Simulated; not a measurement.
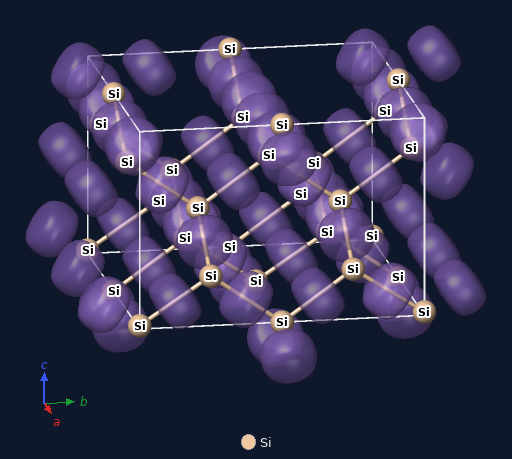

The picture shows: Si. Isosurface of the electron localisation function at 0.75 (purple), seen slightly off an axis. Core shells and regions of very low density are left out. Sticks mark near contacts.

Space group Cmm2; changed on purpose from its base cell (atom 1 (Si) moved -0.090 A along Cartesian [0 0 1]); not relaxed (largest force 1.2 eV/Å); computed pressure about 2 GPa in this cell.

All numbers below come from DFT PBE, scalar-relativistic, plane waves, PAW.

In a PAW calculation such maps are meaningful between the atoms, not at the nuclei.

Question: Describe the localisation domains.

Answer: At this value the surface marks out 32 regions between bonded Si–Si atoms (shared pairs), counted in one cell of 16 atoms. Any copies at cell faces, edges or corners count once.

Values along some short contacts:
Si–Si (2.30 Å): the ELF peaks at about 0.95 between the atoms, as expected for localised, covalent bonding. Si–Si (2.35 Å): the ELF peaks at about 0.95 between the atoms: a covalent bond.

Question: Does the calculation give a band gap?

Answer: It is gapped, with a Kohn–Sham gap of 0.45 eV at the computed k-points, an upper bound to the gap of this method.

Cost: the PBE single point behind this (8 atoms in its input) took 5 s on 2 threads of Intel Xeon 6975P-C (Granite Rapids), with a peak memory of 0.49 GiB. Command: `dft run input.yaml --threads 2 --pin off --max-ram 5120MiB --backend cpu --events-out ev --progress --plain --runs-dir out`. The host was shared with other jobs. The program was a development build.
